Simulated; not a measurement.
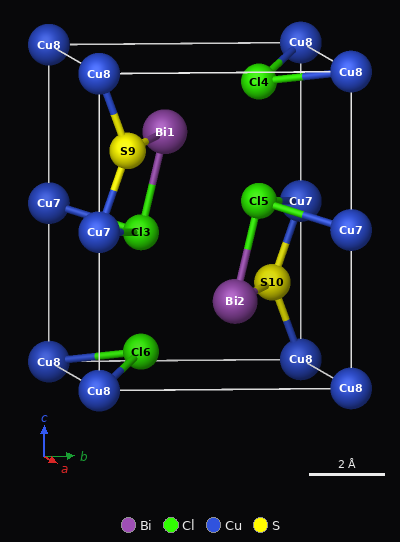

Fig. 1: The structure as given in the input (ball-and-stick view of the cell of the calculation, seen slightly off an axis; atoms are numbered from 1 in the order of the input).

**What a change does: single-point calculation on CuBiSCl$_{2}$**

System: CuBiSCl$_{2}$ (10 atoms in the cell).
Method of run 1: DFT, PBE, plane waves, PAW, no spin polarisation.

The structure derives from an entry of the Crystallography Open Database. Text and figures count atoms from 1; the logs count them from 0 in places.

### Input, run 1
```yaml
crystal:
  lattice:
    - [4.031462, 0.0, 0.0]
    - [2.015731, -6.493609, 0.0]
    - [0.0, 0.0, -8.732295]
  atoms:
    - { symbol: Bi, position: [0.2997, 0.4006, 0.75] }
    - { symbol: Bi, position: [0.7003, 0.5994, 0.25] }
    - { symbol: Cl, position: [0.35239, 0.29522, 0.43825] }
    - { symbol: Cl, position: [0.64761, 0.70478, 0.93825] }
    - { symbol: Cl, position: [0.64761, 0.70478, 0.56175] }
    - { symbol: Cl, position: [0.35239, 0.29522, 0.06175] }
    - { symbol: Cu, position: [0.0, 0.0, 0.5] }
    - { symbol: Cu, position: [0.0, 0.0, 0.0] }
    - { symbol: S, position: [0.93727, 0.12546, 0.75] }
    - { symbol: S, position: [0.06273, 0.87454, 0.25] }
  symmetry: { tolerance: 0.0003 }
kpoints:
  mp_grid: { grid: [5, 5, 2], shift: [0, 0, 0] }
magnetization:
  spin_polarized: false
scf:
  occupations: { method: fermi_dirac }
  initial_density: { chi_scale: 0.0 }
hamiltonian:
  pseudopotentials: { kind: paw }
  xc: pbe
basis:
  ecutwfc: 420
output:
  forces: true
  stress: true
  eigenvalues: true
```

Launched with:
```bash
dft run input.yaml --threads 1 --pin off --max-ram 2560MiB --backend cpu --events-out ev --progress --plain --runs-dir out
```

Hardware: 1 thread of an x86-64 CPU, shared host.

### Output, shortened to warnings, some set-up lines, iterations and results (run 1)
```
Basis set: ecut = 420 eV, 4471 PW (Γ), exchange–correlation on 54×96×120 points (8 copies of the dense FFT grid, shifted against one another)
Symmetry: 8 space group operations
k-points: 18 of 50
Initial density: superposition of atomic densities (chi_scale 0, normalization cell)
[...]
SCF iter   1: F=—  HF=-44173.865615 eV  |F-HF|=—  |Δ(HF+E_count)|=         —  Δρ=5.57e-2  dr2=1.00e1  ethr=3.10e-3  ⟨swp⟩=7.8  Hψ=4469  notcnv=0
SCF iter   2: F=—  HF=-44171.900405 eV  |F-HF|=—  |Δ(HF+E_count)|=    1.97e0  Δρ=2.16e-2  dr2=2.21e0  ethr=3.10e-3  ⟨swp⟩=3.0  Hψ=2007  notcnv=0  defer=7
SCF iter   3: F=—  HF=-44171.418042 eV  |F-HF|=—  |Δ(HF+E_count)|=   4.82e-1  Δρ=2.06e-2  dr2=7.32e-1  ethr=2.05e-3  ⟨swp⟩=3.3  Hψ=2162  notcnv=0  defer=14
SCF iter   4: F=—  HF=-44171.270534 eV  |F-HF|=—  |Δ(HF+E_count)|=   1.48e-1  Δρ=3.22e-3  dr2=1.99e-2  ethr=6.77e-4  ⟨swp⟩=2.0  Hψ=1621  notcnv=0  defer=14
SCF iter   5: F=—  HF=-44171.273315 eV  |F-HF|=—  |Δ(HF+E_count)|=   2.78e-3  Δρ=8.08e-4  dr2=1.37e-3  ethr=1.84e-5  ⟨swp⟩=2.1  Hψ=1879  notcnv=0  defer=14
SCF iter   6: F=—  HF=-44171.273514 eV  |F-HF|=—  |Δ(HF+E_count)|=   2.00e-4  Δρ=1.42e-4  dr2=7.09e-5  ethr=1.27e-6  ⟨swp⟩=2.0  Hψ=1577  notcnv=0
SCF iter   7: F=—  HF=-44171.273590 eV  |F-HF|=—  |Δ(HF+E_count)|=   7.59e-5  Δρ=5.25e-5  dr2=9.53e-6  ethr=6.57e-8  ⟨swp⟩=2.2  Hψ=1711  notcnv=0
SCF iter   8: F=—  HF=-44171.273602 eV  |F-HF|=—  |Δ(HF+E_count)|=   1.21e-5  Δρ=1.28e-5  dr2=5.93e-7  ethr=8.82e-9  ⟨swp⟩=2.0  Hψ=1777  notcnv=0
SCF iter   9: F=-44171.273603 eV  HF=-44171.273603 eV  |F-HF|=4.71e-8  |Δ(HF+E_count)|=   4.93e-7  Δρ=4.35e-6  dr2=4.93e-8  ethr=9.26e-11  ⟨swp⟩=7.3  Hψ=5435  notcnv=0
SCF 1 converged in 9 iterations: F = -44171.273603 eV  dr2 = 4.93e-8
SCF converged after 9 iterations
Free energy (F): -44171.273603 eV
Harris-Foulkes:  -44171.273603 eV  (|F-HF|=4.71e-8)
Internal energy: -44171.260164 eV  (E = F + TS)
E sigma→0 (E₀):  -44171.266884 eV
Entropy (-TS):   -0.013439 eV (-1.344 meV/atom)
Fermi energy:    7.907694 eV
--- Per-component energies (eV) ---
  E_band       = -1299.298264
  E_kinetic    = 2055.184287
  E_local      = -16211.533037  (includes V_loc(G=0)·N_el)
  E_nonlocal   = 2106.489474
  E_hartree    = 6723.633143
  E_xc         = -1098.751019
  E_vxc        = -1174.420752  (∫ρ·V_xc dr)
  E_paw        = -28515.447820  (= ΣΔE_a)
  E_vpaw       = -1522.288232  (= ΣTr[D̂ρ^β])
  E_aug_tail   = 0.000052  (compensation charges beyond the density's cutoff)
  E_ewald      = -9230.835243
  E_smearing   = -0.013439  (= −TS)
  E_closure    = -0.000000  (closes the sum)
  Σ components = -44171.273603   (vs F -44171.273603, Δ=0.00e0)
--- Forces (eV/Å), atoms counted from 1 ---
  atom   1  Bi     0.00000000    -0.13007681    -0.00000000
  atom   2  Bi     0.00000000     0.13007681     0.00000000
  atom   3  Cl    -0.00000000    -0.00787448    -0.10995319
  atom   4  Cl     0.00000000     0.00787448    -0.10995319
  atom   5  Cl     0.00000000     0.00787448     0.10995319
  atom   6  Cl    -0.00000000    -0.00787448     0.10995319
  atom   7  Cu     0.00000000    -0.00000000     0.00000000
  atom   8  Cu     0.00000000    -0.00000000     0.00000000
  atom   9  S      0.00000000     0.16908702     0.00000000
  atom  10  S      0.00000000    -0.16908702    -0.00000000
  max |Σ_I F_I| component: 5.55e-17 eV/Å
--- Stress (GPa, compression-positive) ---
        0.234828       0.000000      -0.000000
        0.000000       0.007954      -0.000000
       -0.000000      -0.000000      -2.948697
  P = ⅓ Tr σ = -0.9020 GPa (-9.020 kbar)
```

The input of run 2 differs as follows (lines with − go, lines with + come):
```diff
-  occupations: { method: fermi_dirac }
-  initial_density: { chi_scale: 0.0 }
+  occupations: { method: fixed }
+  max_iter: 60
```

How does run 2 compare with run 1?

The energy of run 2 (smearing taken to zero) is 0.35 meV per atom lower, which comes mainly from the change of smearing; a solver setting shouldn't move a converged energy. The SCF takes 8 iterations against 9. The two runs start from different initial densities, which also moves the count.

### Output, shortened to warnings, some set-up lines, iterations and results (run 2)
```
Basis set: ecut = 420 eV, 4471 PW (Γ), exchange–correlation on 54×96×120 points (8 copies of the dense FFT grid, shifted against one another)
Symmetry: 8 space group operations
k-points: 18 of 50
Initial density: superposition of atomic densities (neutral atoms: chi_scale 0, normalization atom), corrected by the library's trained network
[...]
SCF iter   1: F=—  HF=-44171.270281 eV  |F-HF|=—  |Δ(HF+E_count)|=         —  Δρ=2.46e-3  dr2=1.57e-2  ethr=1.77e-3  ⟨swp⟩=5.0  Hψ=3785  notcnv=0  defer=151
SCF iter   2: F=—  HF=-44171.271072 eV  |F-HF|=—  |Δ(HF+E_count)|=   7.92e-4  Δρ=2.06e-3  dr2=5.52e-3  ethr=1.46e-5  ⟨swp⟩=2.6  Hψ=2070  notcnv=0  defer=162
SCF iter   3: F=—  HF=-44171.270355 eV  |F-HF|=—  |Δ(HF+E_count)|=   7.17e-4  Δρ=1.12e-3  dr2=2.48e-3  ethr=5.11e-6  ⟨swp⟩=2.0  Hψ=2112  notcnv=0  defer=126
SCF iter   4: F=—  HF=-44171.270288 eV  |F-HF|=—  |Δ(HF+E_count)|=   6.77e-5  Δρ=4.69e-4  dr2=4.94e-4  ethr=2.29e-6  ⟨swp⟩=2.0  Hψ=1277  notcnv=0  defer=117
SCF iter   5: F=—  HF=-44171.270368 eV  |F-HF|=—  |Δ(HF+E_count)|=   8.01e-5  Δρ=1.03e-4  dr2=2.79e-5  ethr=4.58e-7  ⟨swp⟩=2.1  Hψ=1580  notcnv=0  defer=45
SCF iter   6: F=—  HF=-44171.270430 eV  |F-HF|=—  |Δ(HF+E_count)|=   6.27e-5  Δρ=2.39e-5  dr2=1.98e-6  ethr=2.59e-8  ⟨swp⟩=2.1  Hψ=1605  notcnv=0  defer=33
SCF iter   7: F=—  HF=-44171.270431 eV  |F-HF|=—  |Δ(HF+E_count)|=   7.56e-7  Δρ=1.50e-5  dr2=4.61e-7  ethr=1.83e-9  ⟨swp⟩=2.1  Hψ=1689  notcnv=0  defer=33
SCF iter   8: F=-44171.270431 eV  HF=-44171.270431 eV  |F-HF|=4.20e-9  |Δ(HF+E_count)|=   1.66e-7  Δρ=1.70e-6  dr2=1.30e-8  ethr=9.26e-11  ⟨swp⟩=11.4  Hψ=5965  notcnv=0
SCF 1 converged in 8 iterations: F = -44171.270431 eV  dr2 = 1.30e-8
SCF converged after 8 iterations
Free energy (F): -44171.270431 eV
Harris-Foulkes:  -44171.270431 eV  (|F-HF|=4.20e-9)
Internal energy: -44171.270431 eV  (E = F + TS)
E sigma→0 (E₀):  -44171.270431 eV
Fermi energy:    7.552427 eV
--- Per-component energies (eV) ---
  E_band       = -1298.892553
  E_kinetic    = 2055.221338
  E_local      = -16212.134600  (includes V_loc(G=0)·N_el)
  E_nonlocal   = 2106.618475
  E_hartree    = 6724.184730
  E_xc         = -1098.746184
  E_vxc        = -1174.414581  (∫ρ·V_xc dr)
  E_paw        = -28515.578999  (= ΣΔE_a)
  E_vpaw       = -1522.555371  (= ΣTr[D̂ρ^β])
  E_aug_tail   = 0.000052  (compensation charges beyond the density's cutoff)
  E_ewald      = -9230.835243
  E_smearing   = -0.000000  (= −TS)
  E_closure    = -0.000000  (closes the sum)
  Σ components = -44171.270431   (vs F -44171.270431, Δ=0.00e0)
--- Forces (eV/Å), atoms counted from 1 ---
  atom   1  Bi     0.00000000    -0.14099549    -0.00000000
  atom   2  Bi     0.00000000     0.14099549     0.00000000
  atom   3  Cl     0.00000000    -0.01154301    -0.10592855
  atom   4  Cl     0.00000000     0.01154301    -0.10592855
  atom   5  Cl     0.00000000     0.01154301     0.10592855
  atom   6  Cl     0.00000000    -0.01154301     0.10592855
  atom   7  Cu    -0.00000000     0.00000000    -0.00000000
  atom   8  Cu     0.00000000     0.00000000    -0.00000000
  atom   9  S      0.00000000     0.17645742     0.00000000
  atom  10  S      0.00000000    -0.17645742    -0.00000000
  max |Σ_I F_I| component: 5.55e-17 eV/Å
--- Stress (GPa, compression-positive) ---
        0.181710       0.000000      -0.000000
        0.000000       0.029611      -0.000000
       -0.000000      -0.000000      -2.975365
  P = ⅓ Tr σ = -0.9213 GPa (-9.213 kbar)
```

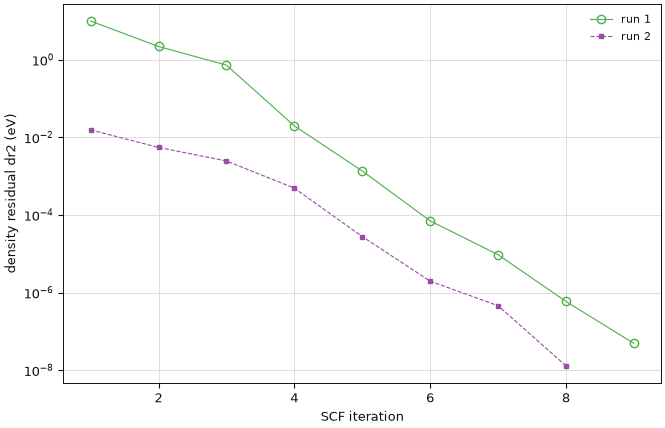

Fig. 2: Convergence of the two runs: density residual dr2 against the SCF iteration. Run 1 takes 9 iterations in all, and run 2 takes 8.

### The two runs side by side

| quantity | run 1 | run 2 |
| --- | --- | --- |
| outcome | converged | converged |
| free energy per atom (eV) | −4417.1274 | −4417.1270 |
| energy per atom, smearing taken to zero (eV) | −4417.1267 | −4417.1270 |
| pressure (GPa) | −0.90 | −0.92 |
| largest force (eV/Å) | 0.169 | 0.176 |
| SCF iterations | 9 | 8 |
| irreducible k-points | 18 | 18 |
| plane waves at Γ | 4471 | 4471 |
| gap on the mesh (eV) | – | 0.55 |
| wall time (shared host) | 9.6 s | 10 s |

For run 1: The run has no spin polarisation, so a magnetic state may lie lower. Spin–orbit coupling is left out, which matters for Bi. For run 2: The input was spoiled on purpose: fixed occupations whatever the gap (`scf.occupations`). It hardly changed the energy here: the run converged to that of the sound run within 1 meV per atom.
